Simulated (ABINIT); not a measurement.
## Phonon calculation of SnP (part 1 of 2)

The run: phonon calculation of SnP (2 atoms in the cell). Method and program: Kohn-Sham DFT of a periodic cell, PBE with D3, SPMS NC PBE v1.0, no spin polarisation (ABINIT 10.8.3).

The structure derives from a Materials Project entry.

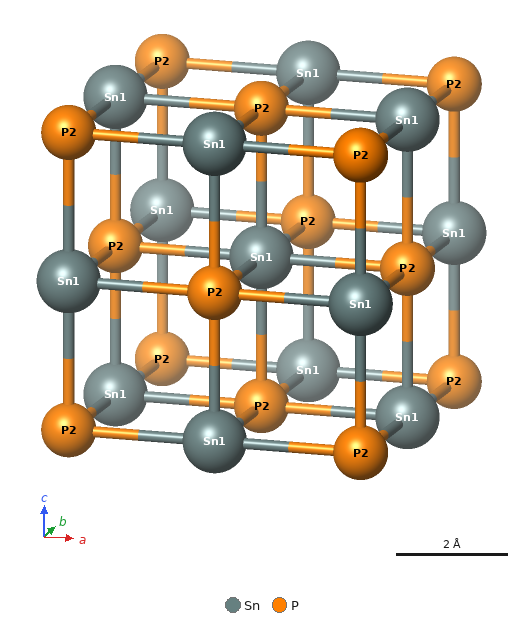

*The structure as given in the input (ball-and-stick view of the cell 4 times as large as that of the calculation, set on its symmetry axes, seen slightly off an axis; atoms are numbered from 1 in the order of the input).*

Near neighbours in the crystal (not all of them lie inside the picture): Sn has 6 P at 2.77 Å; P has 6 Sn at 2.77 Å.

**The input**
```
# Datasets
ndtset 2

# Pseudopotentials
pp_dirpath "./"
pseudos "50_Sn_14_2.5_3.0_pbe_n_v1.0.psp8, 15_P_5_1.8_1.9_pbe_n_v1.0.psp8"

# Structure
acell 7.4153155137 7.4153155137 7.4153155137
rprim
     0.0000000000     0.7071067812     0.7071067812
     0.7071067812     0.0000000000     0.7071067812
     0.7071067812     0.7071067812     0.0000000000
ntypat 2
znucl 50 15
natom 2
typat 1 2
chkprim 0
chksymtnons 0
tolsym 1.0e-6
xred
            1/2            1/2            1/2
            0.0            0.0            0.0

# Plane-wave basis
ecut 22.0
ecutsm 0.5

# k points
ngkpt 6 6 6
nshiftk 1
shiftk 0.0 0.0 0.0

# Exchange and correlation
ixc 11
vdw_xc 6

# Bands and occupations
nband 18
occopt 3
tsmear 0.05 eV

# SCF cycle
nstep 80

# Output
prteig 0
prtebands 0
prtwf 0
prtden 0
prtpot 0

# Dataset 1: ground state
kptopt1 1
tolvrs1 1.0e-15
prtwf1 1
tolwfr1 1.0e-14
nbdbuf1 4
nline1 6

# Dataset 2: response at q = 0 to atomic displacements
rfphon2 1
rfatpol2 1 2
rfdir2 1 1 1
getwfk2 1
kptopt2 2
nqpt2 1
qpt2 0.0 0.0 0.0
tolvrs2 1.0e-7
```

**File mrgddb.in**
```
merged_DDB
SnP
2
runo_DS1_DDB
runo_DS2_DDB
```

**File anaddb.abi**
```
ddb_filepath "merged_DDB"
output_file "anaddb.abo"
outdata_prefix "ana"
asr 2
chneut 0
dipdip 0
dieflag 0
enunit 0
eivec 1
nph1l 1
qph1l 0.0 0.0 0.0 1.0
```

Launch command:
```bash
abinit run.abi > log 2>&1
mrgddb < mrgddb.in > mrgddb.log 2>&1
anaddb anaddb.abi > anaddb.log 2>&1
```

**Output**
```
.Version 10.8.3 of ABINIT
 DATASET    1 : space group Fm -3 m (#225); Bravais cF (face-center cubic)
================================================================================
 Values of the parameters that define the memory need for DATASET  1.
     intxc =       0    ionmov =       0      iscf =       7    lmnmax =       6
     lnmax =       6     mgfft =      32  mpssoang =       3    mqgrid =    3001
     natom =       2  nloc_mem =       1    nspden =       1   nspinor =       1
    nsppol =       1      nsym =      48    n1xccc =    2501    ntypat =       2
    occopt =       3   xclevel =       2
       mpw =        1435          nfft =       32768          nkpt =          16
================================================================================
================================================================================

 DATASET    2 : space group Fm -3 m (#225); Bravais cF (face-center cubic)
================================================================================
 Values of the parameters that define the memory need for DATASET  2 (RF).
     intxc =       0      iscf =       7    lmnmax =       6     lnmax =       6
     mgfft =      32  mpssoang =       3    mqgrid =    3001     natom =       2
  nloc_mem =       1    nspden =       1   nspinor =       1    nsppol =       1
      nsym =      48    n1xccc =    2501    ntypat =       2    occopt =       3
   xclevel =       2
      nfft =       32768          nkpt =         112
================================================================================
================================================================================

--------------------------------------------------------------------------------
------------- Echo of variables that govern the present computation ------------
--------------------------------------------------------------------------------
 -outvars: echo values of preprocessed input variables --------
            acell      7.4153155137E+00  7.4153155137E+00  7.4153155137E+00 Bohr
              amu      1.18710000E+02  3.09737620E+01
          chkprim           0
      chksymtnons           0
             ecut      2.20000000E+01 Hartree
           ecutsm      5.00000000E-01 Hartree
           getwfk1          0
           getwfk2          1
                       outvar_i_n : Printing only first  50 k-points.
              ixc          11
           jdtset        1    2
                       outvar_i_n : Printing only first  50 k-points.
           kptopt1          1
           kptopt2          2
         kptrlatt        6    0    0      0    6    0      0    0    6
          kptrlen      4.44918931E+01
            natom           2
            nband1         18
            nband2         18
           nbdbuf1          4
           nbdbuf2          2
           ndtset           2
            ngfft          32      32      32
             nkpt1         16
             nkpt2        112
            nline1          6
            nline2          4
             nqpt1          0
             nqpt2          1
            nstep          80
             nsym          48
           ntypat           2
                       prtocc : prtvol=0, do not print more k-points.
           occopt           3
        optdriver1          0
        optdriver2          1
           prtden           0
        prtebands           0
           prteig           0
            prtwf1          1
            prtwf2          0
           rfphon1          0
           rfphon2          1
            rprim      0.0000000000E+00  7.0710678120E-01  7.0710678120E-01
                       7.0710678120E-01  0.0000000000E+00  7.0710678120E-01
                       7.0710678120E-01  7.0710678120E-01  0.0000000000E+00
          spgroup         225
           tolsym      1.00000000E-06
           tolvrs1     1.00000000E-15
           tolvrs2     1.00000000E-07
           tolwfr1     1.00000000E-14
           tolwfr2     0.00000000E+00
           tsmear      1.83746611E-03 Hartree
            typat      1  2
           vdw_xc           6
                       outvars : Printing only first  50 k-points.
           xangst      2.7746983082E+00  2.7746983082E+00  2.7746983082E+00
                       0.0000000000E+00  0.0000000000E+00  0.0000000000E+00
            xcart      5.2434198845E+00  5.2434198845E+00  5.2434198845E+00
                       0.0000000000E+00  0.0000000000E+00  0.0000000000E+00
             xred      5.0000000000E-01  5.0000000000E-01  5.0000000000E-01
                       0.0000000000E+00  0.0000000000E+00  0.0000000000E+00
            znucl       50.00000   15.00000

================================================================================

 chkinp: Checking input parameters for consistency, jdtset=   1.

 chkinp: Checking input parameters for consistency, jdtset=   2.

================================================================================
== DATASET  1 ==================================================================

--- !DatasetInfo
iteration_state: {dtset: 1, }
dimensions: {natom: 2, nkpt: 16, mband: 18, nsppol: 1, nspinor: 1, nspden: 1, mpw: 1435, }
cutoff_energies: {ecut:  22.0, pawecutdg:  -1.0, }
electrons: {nelect:   1.90000000E+01, charge:   0.00000000E+00, occopt:   3.00000000E+00, tsmear:   1.83746611E-03, }
meta: {optdriver: 0, ionmov: 0, optcell: 0, iscf: 7, paral_kgb: 0, }
...

 Exchange-correlation functional for the present dataset will be:
  GGA: Perdew-Burke-Ernzerhof functional - ixc=11
  J.P.Perdew, K.Burke, M.Ernzerhof, PRL 77, 3865 (1996)

 Real(R)+Recip(G) space primitive vectors, cartesian coordinates (Bohr,Bohr^-1):
 R(1)=  0.0000000  5.2434199  5.2434199  G(1)= -0.0953576  0.0953576  0.0953576
 R(2)=  5.2434199  0.0000000  5.2434199  G(2)=  0.0953576 -0.0953576  0.0953576
 R(3)=  5.2434199  5.2434199  0.0000000  G(3)=  0.0953576  0.0953576 -0.0953576
 Unit cell volume ucvol=  2.8831943E+02 bohr^3
 Angles (23,13,12)=  6.00000000E+01  6.00000000E+01  6.00000000E+01 degrees

 getcut: wavevector=  0.0000  0.0000  0.0000  ngfft=  32  32  32
         ecut(hartree)=     22.000   => boxcut(ratio)=   2.04383

--- Pseudopotential description ------------------------------------------------
- pspini: atom type   1  psp file is ./50_Sn_14_2.5_3.0_pbe_n_v1.0.psp8
  50.00000  14.00000    220731                znucl, zion, pspdat
    8   11    2    4       600   0.00000      pspcod,pspxc,lmax,lloc,mmax,r2well
    5.99000000000000    6.50000000000000    0.00000000000000   rchrg,fchrg,qchrg
     nproj     2     2     2
     extension_switch     1

- pspini: atom type   2  psp file is ./15_P_5_1.8_1.9_pbe_n_v1.0.psp8
  15.00000   5.00000    211017                znucl, zion, pspdat
    8   11    2    4       600   0.00000      pspcod,pspxc,lmax,lloc,mmax,r2well
    5.99000000000000    5.00000000000000    0.00000000000000   rchrg,fchrg,qchrg
     nproj     2     2     2
     extension_switch     1

   8.67400702E+02                                ecore*ucvol(ha*bohr**3)
--------------------------------------------------------------------------------

================================================================================

--- !BeginCycle
iteration_state: {dtset: 1, }
solver: {iscf: 7, nstep: 80, nline: 6, wfoptalg: 0, }
tolerances: {tolwfr: 1.00E-14, tolvrs: 1.00E-15, }
...

     iter   Etot(hartree)      deltaE(h)  residm     vres2
 ETOT  1  -77.470295609397    -7.747E+01 2.228E-02 4.412E+01
 ETOT  2  -77.494151388837    -2.386E-02 8.899E-07 6.397E+00
 ETOT  3  -77.495762211300    -1.611E-03 4.338E-05 1.837E-02
 ETOT  4  -77.495764896491    -2.685E-06 1.401E-07 1.003E-03
 ETOT  5  -77.495765047828    -1.513E-07 7.459E-09 1.254E-05
 ETOT  6  -77.495765052368    -4.540E-09 8.976E-11 3.656E-07
 ETOT  7  -77.495765052439    -7.132E-11 3.451E-12 1.046E-09
 ETOT  8  -77.495765052442    -3.169E-12 9.905E-15 6.192E-12
 ETOT  9  -77.495765052440     2.572E-12 9.388E-15 1.840E-13
 ETOT 10  -77.495765052439     8.669E-13 9.349E-15 8.398E-15
 ETOT 11  -77.495765052439    -3.979E-13 9.353E-15 3.160E-16

 At SCF step   11  max residual=  9.35E-15 < tolwfr=  1.00E-14 AND vres2   =  3.16E-16 < tolvrs=  1.00E-15 =>converged.

 Cartesian components of stress tensor (hartree/bohr^3)
  sigma(1 1)= -8.08828265E-08  sigma(3 2)=  0.00000000E+00
  sigma(2 2)= -8.08828265E-08  sigma(3 1)=  0.00000000E+00
  sigma(3 3)= -8.08828265E-08  sigma(2 1)=  0.00000000E+00

--- !ResultsGS
iteration_state: {dtset: 1, }
comment   : Summary of ground state results
lattice_vectors:
- [  0.0000000,   5.2434199,   5.2434199, ]
- [  5.2434199,   0.0000000,   5.2434199, ]
- [  5.2434199,   5.2434199,   0.0000000, ]
lattice_lengths: [   7.41532,    7.41532,    7.41532, ]
lattice_angles: [ 60.000,  60.000,  60.000, ] # degrees, (23, 13, 12)
lattice_volume:   2.8831943E+02
convergence: {deltae: -3.979E-13, res2:  3.160E-16, residm:  9.353E-15, diffor: null, }
etotal    :  -7.74957651E+01
entropy   :   0.00000000E+00
fermie    :   2.47114813E-01
cartesian_stress_tensor: # hartree/bohr^3
- [ -8.08828265E-08,   0.00000000E+00,   0.00000000E+00, ]
- [  0.00000000E+00,  -8.08828265E-08,   0.00000000E+00, ]
- [  0.00000000E+00,   0.00000000E+00,  -8.08828265E-08, ]
pressure_GPa:   2.3797E-03
xred      :
- [  5.0000E-01,   5.0000E-01,   5.0000E-01, Sn]
- [  0.0000E+00,   0.0000E+00,   0.0000E+00,  P]
cartesian_forces: # hartree/bohr
- [ -0.00000000E+00,  -0.00000000E+00,  -0.00000000E+00, ]
- [ -0.00000000E+00,  -0.00000000E+00,  -0.00000000E+00, ]
force_length_stats: {min:   0.00000000E+00, max:   0.00000000E+00, mean:   0.00000000E+00, }
...

 Integrated electronic density in atomic spheres:
```

Run time: the PBE+D3 phonon run behind this needed 56 s on one thread of Arm Neoverse V2. The host was shared, so the time is rough.
